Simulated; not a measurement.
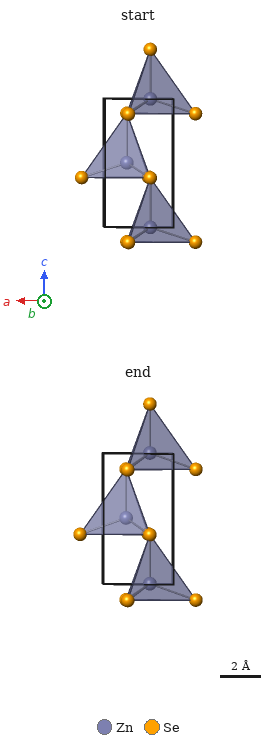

The structure of solid ZnSe (built on the measured structure type) before (top) and after (bottom) a relaxation, at one scale.

The picture is a polyhedral view of the cell of the calculation, seen from a free direction.

Level of theory: DFT, PBE, plane waves, PAW. (plane-wave cutoff 420 eV; k-point mesh 6 × 6 × 4; occupations fermi dirac; smearing width 0.02 eV; no spin polarisation; cell and atoms relaxed; force threshold 0.005 eV/Å)

Summarise the run.

After 3 accepted moves (4 points after the start) the energy has fallen by 18.3 meV per atom. Largest force component: 0.36 eV/Å at the start, 0.00073 eV/Å at the end. The pressure goes from 3.45 to −0.01 GPa. At 1 point the geometry stayed and the basis and grid were re-selected for the new cell (energy shift of 0.4 meV per atom at most each time). The largest moves relative to the cell, 0.035 Å, are those of Zn and Se atoms. By element the largest moves are Se 0.035 Å, Zn 0.035 Å. Cell: a = b 3.980 → 4.049 Å (+1.7 %), c 6.530 → 6.643 Å (+1.7 %). Volume +5.3 %. Some distances before and after: Se–Zn 2.417 → 2.482 Å, Se–Zn 2.514 → 2.487 Å. The space group stays P6_3mc (No. 186). The run took 25 s on 2 threads of Arm Neoverse N1, on a shared host, peak memory 0.4 GiB.
